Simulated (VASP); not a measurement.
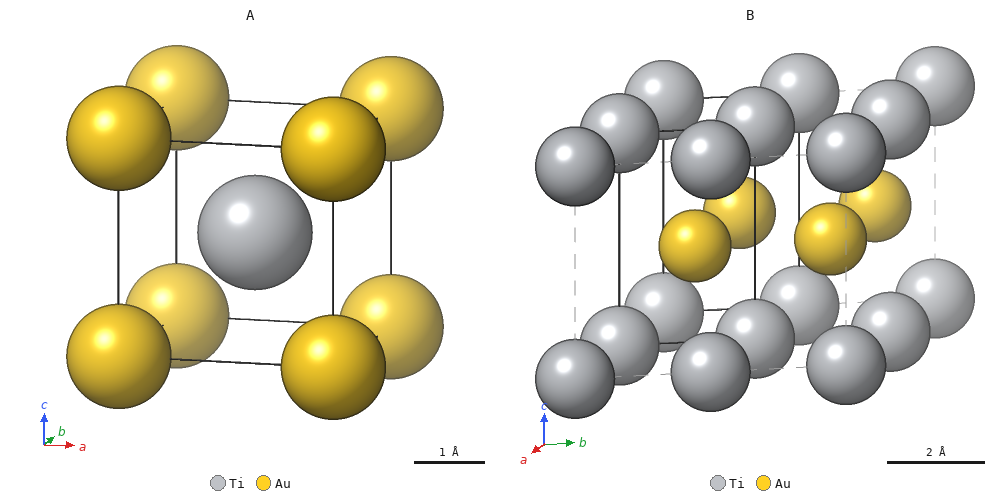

Two structures of TiAu, each relaxed (cell and atoms) at zero pressure; conventional cells in solid outline, small ones repeated, each panel with its own scale. Alike in all runs: VASP 6.6.1; functional LDA; VASP's PAW LDA potentials, release 64 (Au, Ti_sv); cutoff 600 eV; occupations fermi-dirac, width 0.05 eV; no spin polarisation; no spin-orbit coupling. The k meshes have like spacings.

> Name the structure in each panel.

A: caesium chloride (CsCl, B2) type, Pm-3m; B: 2 atoms a cell on a primitive hexagonal lattice, P-6m2.

> Which of these is lowest in energy, and how far above it do the others lie?

A, then B (+146 meV/atom), static energies at zero smearing.

> Collect the results in a table.

| panel | space group | E − E(lowest) (meV/atom) | volume (Å³/atom) |
| --- | --- | --- | --- |
| A | Pm-3m | 0 | 16.2 |
| B | P-6m2 | 146 | 16.1 |

The starts are database entries or structure types tried for this composition, and the most stable form need not be among them.

Caveat: spin-orbit coupling is left out, which matters for Au, if less for volumes and forces than for levels.

Of two timed runs behind this (LDA cell relaxation; inputs of 2 atoms), the shorter needed 56 s of wall time and the longer 3.8 min, on one MPI rank of AMD EPYC 7R43 (Zen 3) or Intel Xeon Platinum 8259CL (Skylake/Cascade Lake). Launch command: `mpirun -np 1 vasp_std > vasp.out`. The hosts were shared with other jobs, which can slow a run.
